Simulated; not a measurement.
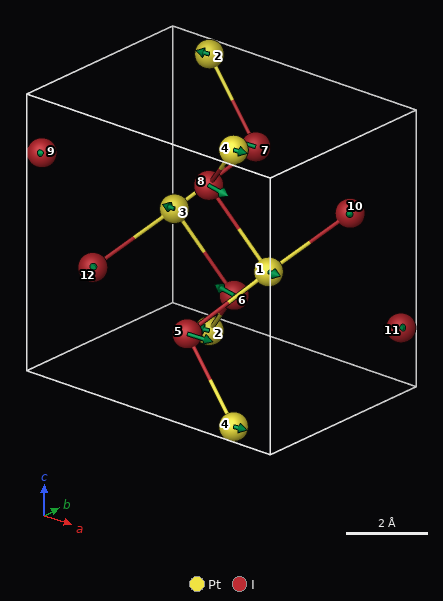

A relaxation of crystalline PtI₂ (built on the database_14 type). The starting structure is drawn; green arrows show the displacements (the part carried along by the change of the cell is left out), magnified 3 times.

Style: ball-and-stick. Shown: the cell of the calculation, slightly off an axis.

Case: structure listed in a database for this formula (P2_1/c, No. 14).

These are results of DFT PBE, scalar-relativistic, plane waves, PAW, not measurements. (plane-wave cutoff 420 eV; k-point mesh 4 × 4 × 4; occupations gaussian; smearing width 0.02 eV; no spin polarisation; cell and atoms relaxed; force threshold 0.01 eV/Å; at most 80 steps)

What did the optimiser do to the structure, and how much energy did it gain?

The energy falls by 7.4 meV per atom in 5 accepted moves (6 points after the start). Largest force component: 0.16 eV/Å at the start, 0.0056 eV/Å at the end. The pressure goes from 1.24 to 0.00 GPa. At 1 point the geometry stayed and the basis and grid were re-selected for the new cell (energy shift of 0.6 meV per atom at most each time). The largest moves relative to the cell, 0.23 Å, are those of I5, I6, I7 and I8. I8 goes roughly along [3 −1 0]. Largest moves by element: I 0.23 Å, Pt 0.12 Å. The volume changes by +11.3 %, with a 6.802 → 7.212 Å (+6.0 %), b 8.917 → 9.233 Å (+3.5 %), c 7.024 → 7.122 Å (+1.4 %), β 103.3° → 103.4°. Some distances before and after: Pt1–I10 2.625 → 2.637 Å, Pt1–I12 2.602 → 2.613 Å, Pt1–I5 2.633 → 2.640 Å. The space group stays P2_1/c (No. 14).

The PBE cell relaxation behind this (12 atoms in its input) took 4.5 min of wall time on 4 threads of Intel Xeon Platinum 8259CL (Skylake/Cascade Lake), with a peak memory of 2.2 GiB. Command: `dft run input.yaml --threads 4 --pin off --max-ram 10240MiB --backend cpu --events-out ev --progress --plain --runs-dir out`. The host was shared, and the program was a development build.
